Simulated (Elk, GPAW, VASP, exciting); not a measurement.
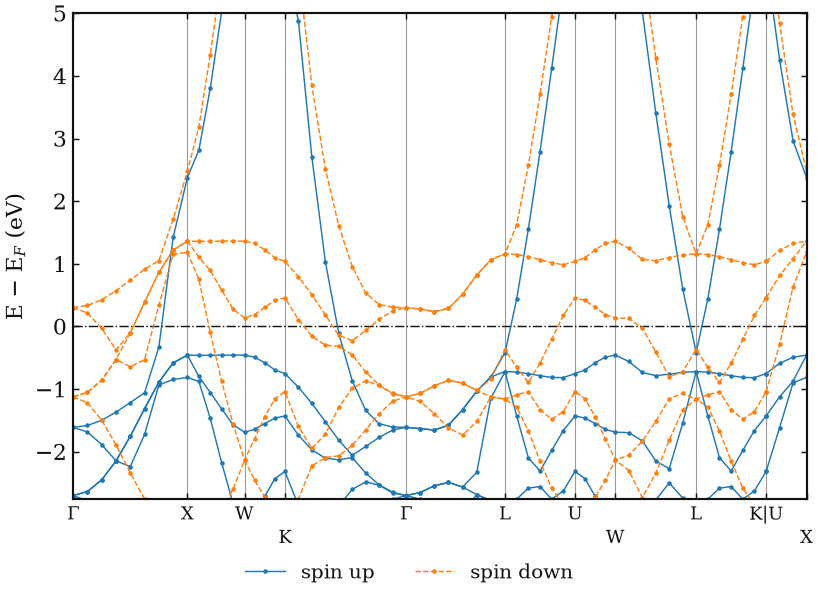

Band structure. Energies are counted from the Fermi level. The path has few k points, so lines between them are rough.

Question: Which system does the plot belong to?
A. zincblende BP, space group F-43m, 2 atoms in the primitive cell (cubic a = 4.538 Å); PBE
B. fcc Co, space group Fm-3m, 1 atom in the primitive cell (cubic a = 3.513 Å); PBEsol
C. RhAg, space group P-6m2, 2 atoms in the cell (a = 2.778 Å, c = 4.809 Å (hexagonal axes)); PBE
D. diamond-type C, space group Fd-3m (No. 227), 2 atoms in the primitive cell (cubic a = 3.555 Å); r2SCAN

Answer: B. A metal: bands cross the Fermi level along this path. At L the nearest levels lie 0.37 eV below and 1.16 eV above the Fermi level. A face-centred cubic lattice: the path Γ–X–W–K–Γ–L–U–W–L–K|U–X runs through the special points of its Brillouin zone.

exciting sodium; PBEsol, all-electron LAPW+lo, shipped species files, valence relativity iora*, collinear spin, ferromagnetic start, no spin-orbit coupling, 13×13×13 k mesh, Fermi-Dirac smearing of 0.1 eV.

The run ends ferromagnetic, with 1.63 μB a cell. This isn't the form of Co at room conditions, which is hcp. Bands are joined in order of energy, so crossings between the computed points show as kinks or gaps.

Wall time: PBE band structure in GPAW (2 atoms), 25 s on one thread. The hosts were shared with other jobs, which can slow a run.
